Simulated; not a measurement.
## Run report: Ba3Ti3HO9, geometry relaxation (part 4 of 4)

The same run, continued: Ba3Ti3HO9 (slab, 16 atoms in the cell); DFT PBE, scalar-relativistic, plane waves, PAW, PAW set soft_1, spin-polarised; cutoff 420 eV, 2×2×1 k-mesh, Fermi–Dirac smearing of 0.05 eV, collinear spins. The structure derives from an entry of the Crystallography Open Database. The input holds or restrains some coordinates. It belongs to a series of runs on one base structure; here: start relaxed.

Geometry of the input (Å; fractional positions):
```
5.6547  0.0000  0.0000
0.0000  6.9552  0.0000
0.0000  0.0000  17.0664
Ba 0.0000  0.0000  0.0586
Ti 0.5000  0.1512  0.1542
O  0.7456  0.0116  0.2012
O  0.5000  0.0116  0.0603
O  0.2545  0.0116  0.2012
Ba 0.0000  0.3333  0.2499
Ti 0.0000  0.4845  0.0586
O  0.2455  0.3449  0.1056
O  0.5000  0.3449  0.2516
O  0.7544  0.3449  0.1056
Ba 0.5000  0.6667  0.1542
Ti 1.0000  0.8178  0.2499
O  0.2455  0.6782  0.2969
O  0.0000  0.6782  0.1559
O  0.7544  0.6782  0.2969
H  0.4941  0.9042  0.2787
```

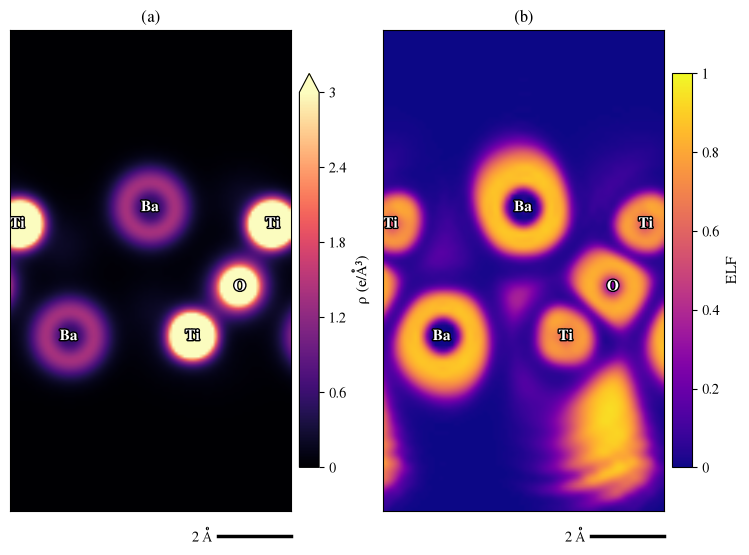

*(a) valence charge density (pseudo); (b) ELF on the (100) plane of the calculation cell, a cut from vacuum to vacuum.*

The section cuts through Ba, Ti and O sites. Ti–O (1.87 Å): ρ at the midpoint is about 0.86 e/Å³; the ELF peaks at about 0.80 in the valence shell of O, 0.6 Å from its nucleus, and drops to about 0.20 between the two atoms. Ti–O (1.93 Å): the density is about 0.75 e/Å³ at the midpoint; the ELF is about 0.20 at the midpoint. The density dies away to nearly zero in the vacuum. The strong features right at Ba and Ti lie inside the PAW spheres (semicore, d or f shells) and say nothing about bonding. In a PAW calculation such maps are meaningful between the atoms, not at the nuclei.

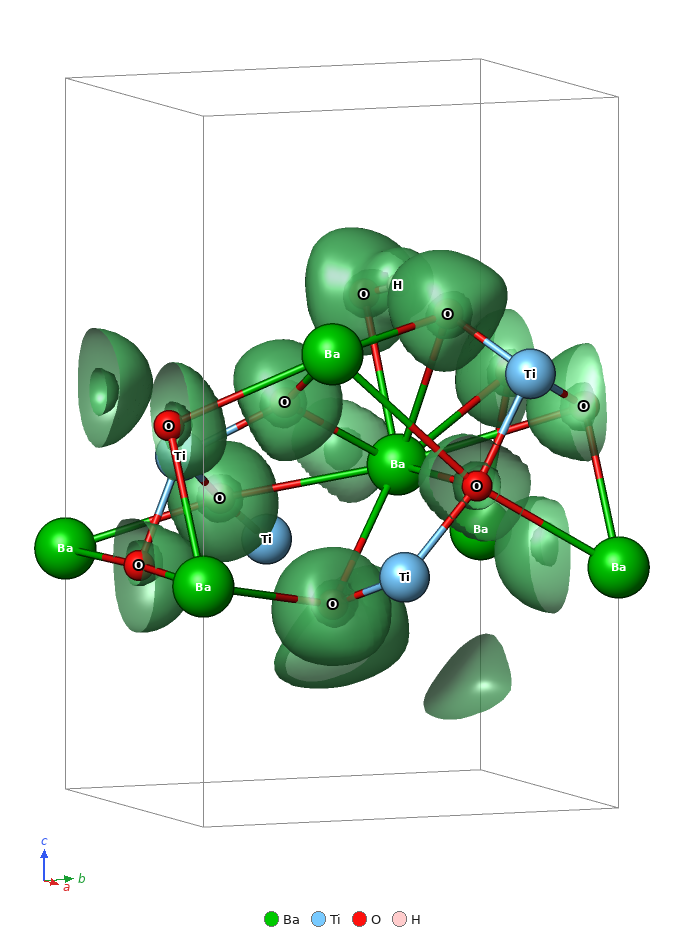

*Isosurface of the ELF at 0.7 (green), seen slightly off an axis. Core shells and regions of very low density are left out. Sticks mark near contacts.*

Along the contacts the grid gives the following. Ti–O (1.69 Å): the ELF is about 0.30 at the midpoint.

Timing: a run of the PBE relaxation behind this (16 atoms in its input) took 11 min of wall time on 2 threads of Intel Xeon Platinum 8259CL (Skylake/Cascade Lake), with a peak memory of 1.4 GiB. Launch command: `dft run input.yaml --threads 2 --pin off --max-ram 5120MiB --backend cpu --events-out ev --progress --plain --runs-dir out`. The host was shared, so the time is rough. The program was a development build.
